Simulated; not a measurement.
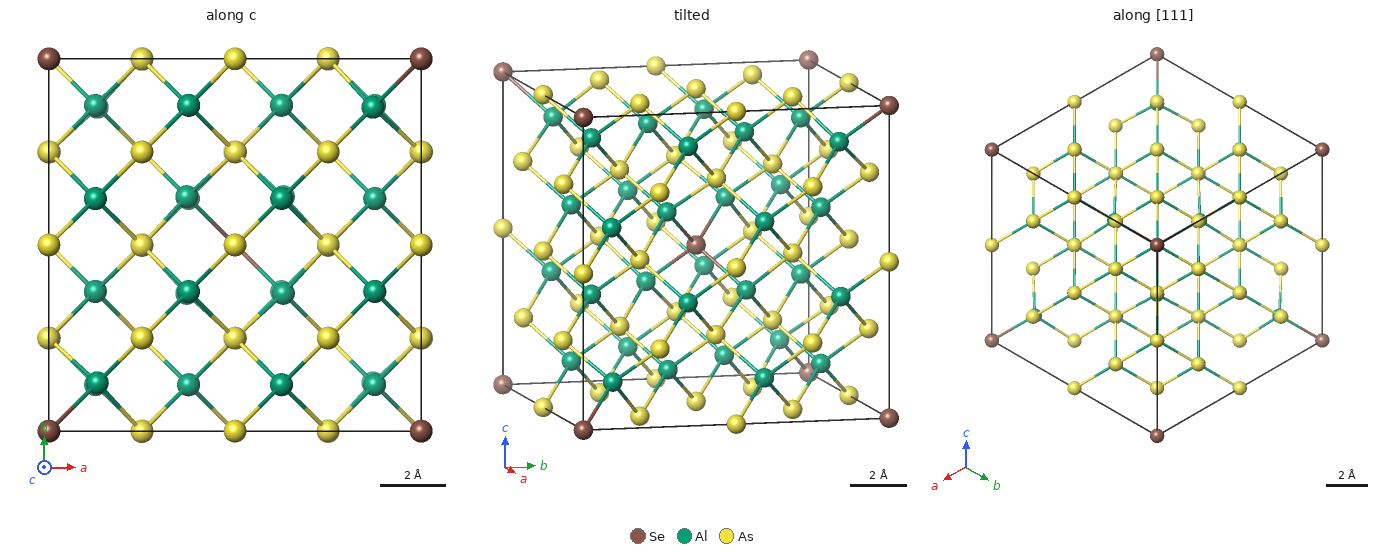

View along the c axis, slightly off an axis and along [111], drawn as a ball-and-stick model. The wireframe shows the drawn cell (a repeat of the simulation cell).

The lattice constants are a = 11.46 Å, b = 11.46 Å, c = 11.46 Å, α = 90.00°, β = 90.00°, γ = 90.00°.

Contacts drawn as bonds: Al–As up to 3.12 Å, Al–Se up to 3.13 Å (cut-off distances).

The composition is Al16As15Se.

Q: Describe the coordination of As.

A: Four Al in a tetrahedral arrangement at about 2.5 Å.

Q: Which atoms are bonded to Se?

A: Each Se has four Al in a tetrahedral arrangement at about 2.6 Å.

Q: How far does the bonding extend?

A: The bonds build a three-dimensional framework.

Its origin is a structure listed in the Materials Project, repeated into a supercell with a point defect put in. The atoms were relaxed in a fixed cell with DFT PBE, scalar-relativistic, plane waves, PAW.

Timing: the PBE relaxation behind this (32 atoms in its input) took 3.5 min on 4 threads of Arm Neoverse V2, with a peak memory of 2.9 GiB. The host was shared with other jobs. The program was a development build.
